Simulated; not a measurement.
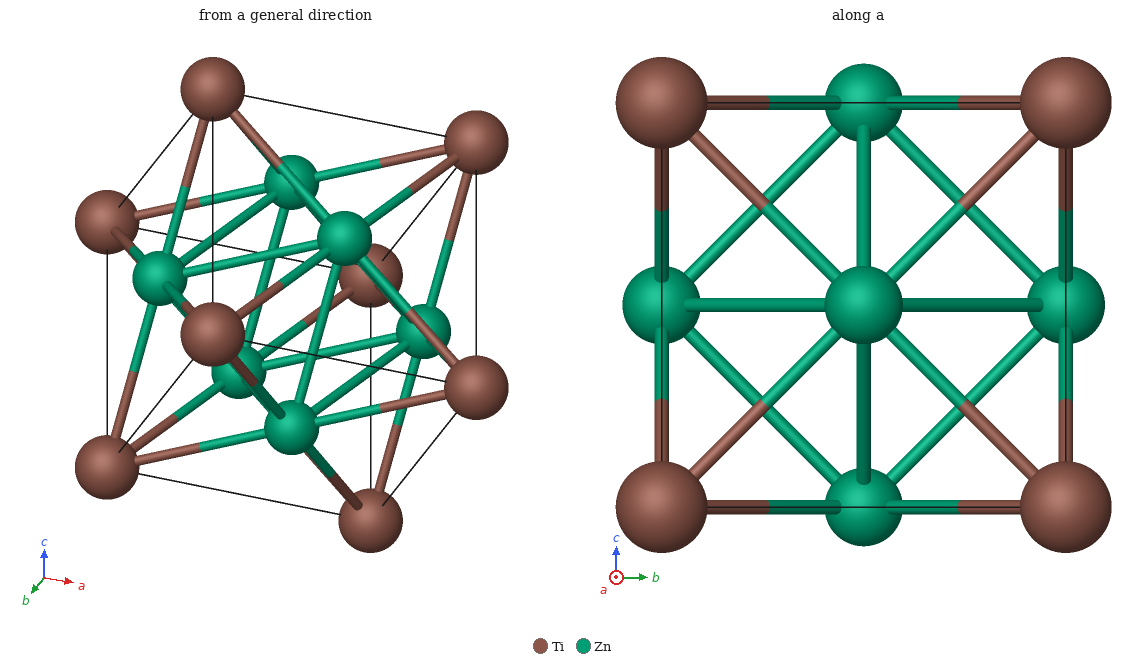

The figure gives a ball-and-stick picture of the atoms, viewed from a general direction and along the a axis. The conventional unit cell is outlined; an atom on or near a face, edge or corner is repeated at each equivalent position.

The cell is given by a = 3.663 Å, b = 3.663 Å, c = 3.663 Å, α = 90.00°, β = 90.00°, γ = 90.00°.

Sticks mark Ti–Zn up to 2.90 Å, Zn–Zn up to 2.90 Å (cut-off distances).

### Formula?

TiZn$_{3}$. The cell holds 1 Ti, 3 Zn, counting shared atoms by their share.

### Name the space group.

Pm-3m (No. 221), with Ti on 1a and Zn on 3c.

### Give the prototype.

Cu₃Au (L1₂) type.

### How do the bonded atoms link up through the crystal?

The bonds build a three-dimensional framework.

The cell started as a structure as deposited in the Crystallography Open Database. It was relaxed with DFT PBEsol, scalar-relativistic, plane waves, PAW under a constraint or pressure on the cell, so some stress remains.

At this level of theory the run's own cell isn't at rest (compressed, at 25 GPa), so its distances can differ from those at equilibrium, the more so the softer the solid.

The run behind this (4 atoms in its input) took 25 s on one thread of Intel Xeon Platinum 8488C (Sapphire Rapids), with a peak memory of 0.48 GiB. Launch command: `dft run input.yaml --threads 1 --pin off --max-ram 2560MiB --backend cpu --events-out ev --progress --plain --runs-dir out`. The host was shared, and the program was a development build.
